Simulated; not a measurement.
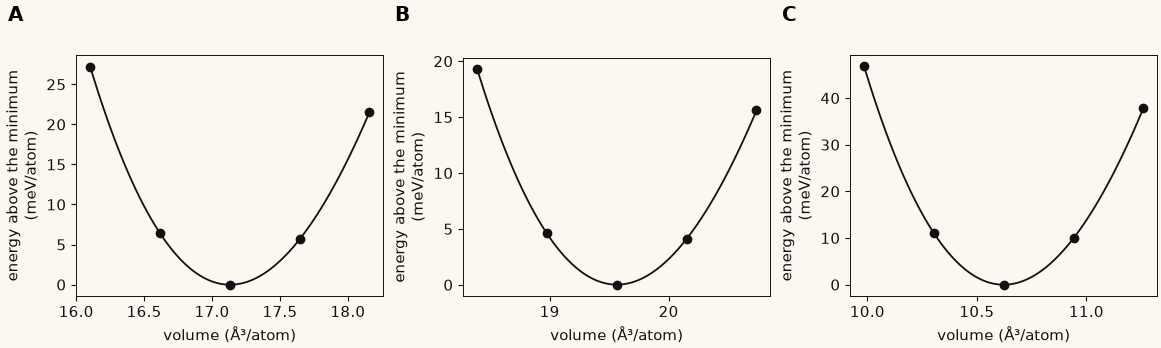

Each panel shows the energy above the minimum against volume for one of these solids: NiSb, P6_3/mmc (No. 194); TaN, Fm-3m (No. 225); ZnS, F-43m (No. 216).

Method: third-order Birch-Murnaghan fit to density functional energies at scaled volumes of the given relaxed cell, shape and atoms relaxed at each volume (as far as symmetry leaves them free); energies count from the fitted minimum; plane waves with PAW datasets, Γ-centred k mesh. Level: r2SCAN, no spin polarisation.

Match the panels to the solids.

A is NiSb (energy above the minimum from 0.0 meV/atom to 27.2 meV/atom, V0 17.13 Å³/atom, B0 125 GPa); B is ZnS (energy above the minimum from 0.0 meV/atom to 19.3 meV/atom, V0 19.56 Å³/atom, B0 78.6 GPa); C is TaN (energy above the minimum from 0.0 meV/atom to 46.8 meV/atom, V0 10.62 Å³/atom, B0 351 GPa).

For NiSb, limits of the calculation: no spin polarisation, a magnetic state may lie lower.

Timing: 15 of the runs behind this (inputs of 2 to 4 atoms) needed 4.9 s to 1.9 min of wall time each (median 9.3 s), on one thread of various AMD EPYC and Arm Neoverse processors. The hosts were shared, so the times are rough. The program was a development build.
